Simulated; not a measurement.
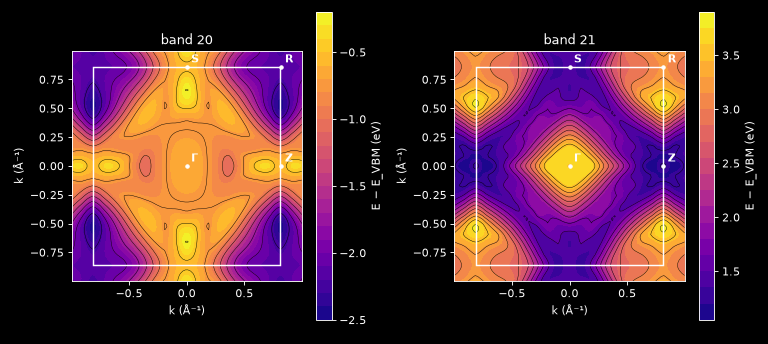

Two bands of GeS (Cmcm) over the plane through Γ, Z and S: the highest mostly filled and the lowest mostly empty one.

Computed with an electronic-structure code, DFT PBE, scalar-relativistic, plane waves, PAW; levels and slopes on a dense k mesh at the converged density. No spin polarisation. Mesh 20×20×18, interpolated with the band slopes. Cell and positions as given, without relaxation. The cell comes from a database of computed structures, not from a measurement.

### Give both levels and their distance at the named points.

```
point  lower band (eV)  upper band (eV)  distance (eV)
    Γ            −0.62             3.58           4.21
    Z            −0.60             1.31           1.91
    S            −0.55             1.47           2.02
    R            −2.17             3.19           5.36
```

### Where are the band edges of the whole zone?

The valence band has two equivalent maxima on the T–Y line, principal masses 0.096, 0.11 and 0.50 mₑ; the conduction band has one minimum at Y, nearly flat in one direction, with masses 0.11 and 1.36 mₑ across. The gap is indirect, 0.49 eV at this level of theory (semilocal functionals give gaps that are too small, and can reorder valleys that lie close).

Time and hardware: the run behind this (4 atoms in its input) took 3.7 min (wall time) on one thread of Arm Neoverse N1, with a peak memory of 1.2 GiB. Launch command: `dft run input.yaml --threads 1 --pin off --max-ram 3072MiB --backend cpu --events-out ev --progress --plain --runs-dir out`. The host was shared, and the program was a development build.
